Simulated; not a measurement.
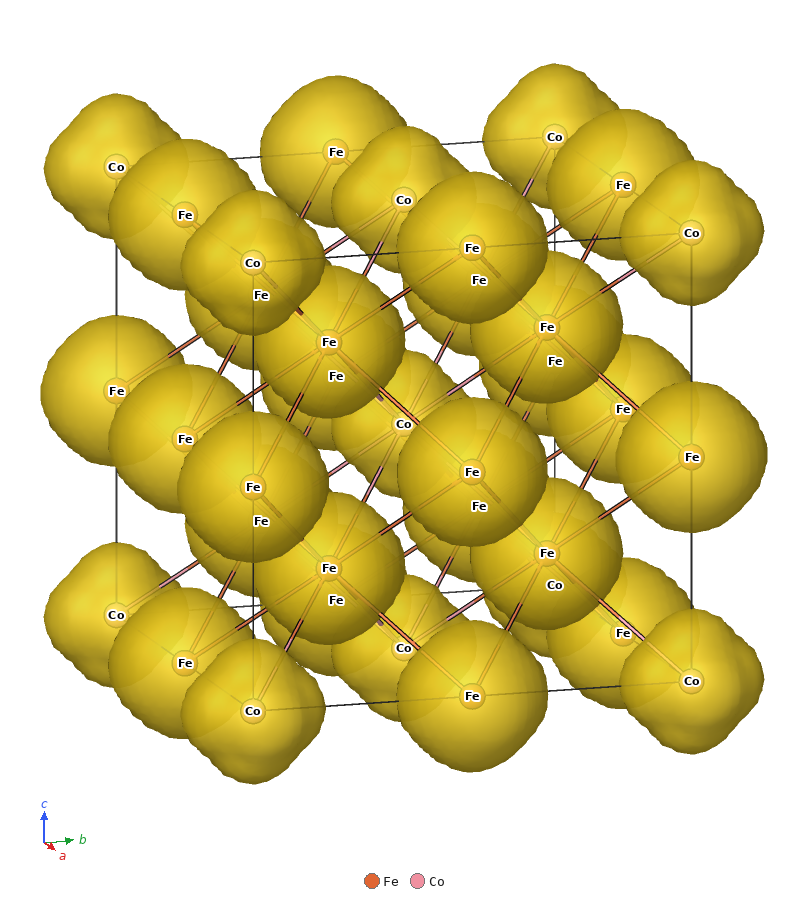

*Fe13Co3. Isosurfaces of the magnetisation density (up minus down) at +0.1 (yellow) and −0.1 e/Å³ (cyan), seen slightly off an axis. Sticks mark near contacts.*

Space group P4/mmm; a cell that goes back to a database of computed crystals (as listed there, or changed since), not necessarily the ambient phase; spin-polarised.

All numbers below come from DFT r2SCAN, scalar-relativistic, plane waves, PAW.

The density is the valence pseudo-density of a PAW calculation; it isn't the true density close to the nuclei.

**Which atoms carry the moments, and with what signs?**

The largest spin moments sit on Fe: +2.8 μB (×13); Co: +1.9 μB (×3) in one cell of 16 atoms: parallel moments (a ferromagnetic arrangement) in this solution. The cell of the calculation (16 atoms) carries 40.0 μB of net spin moment. Only one sign reaches the isovalue.

The r2SCAN cell relaxation behind this (16 atoms in its input) took 12 min of wall time on 4 threads of virtual AMD Turin (Zen 5), with a peak memory of 3.3 GiB. The host was shared with other jobs. The program was a development build.
